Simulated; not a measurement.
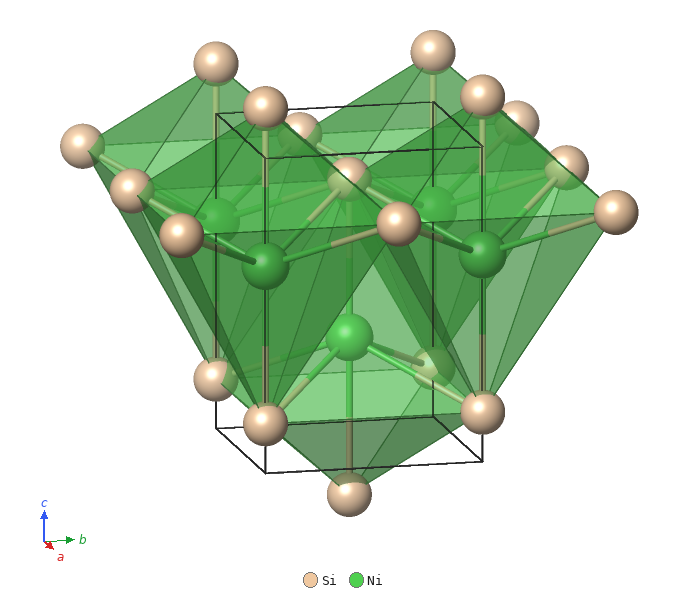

Polyhedral representation of a periodic structure, projected slightly off an axis. The parallelepiped is the conventional unit cell. Some atoms of the next cells are drawn as well. Cell: a = 3.055 Å, b = 3.258 Å, c = 4.709 Å, α = 90.00°, β = 90.00°, γ = 90.00°.

- It has the composition SiNi.
- It is primitive orthorhombic, space group Pmmn (No. 59).
- It has 4 atoms to the cell (2 Si, 2 Ni).
- Each Si has six Ni at about 2.4 Å. Around each Ni lie six Si at about 2.4 Å. Some metal-metal contacts may not be counted.
- The bonds build a three-dimensional framework.

The cell started as a structure as deposited in the Crystallography Open Database. Earlier steps of the study may have refined or changed the cell and positions. The program was used for an electronic-structure calculation on it.

A run of the PBE single point behind this (4 atoms in its input) took 1.9 min on one thread of Arm Neoverse V2. The host was shared, so the time is rough. The program was a development build.
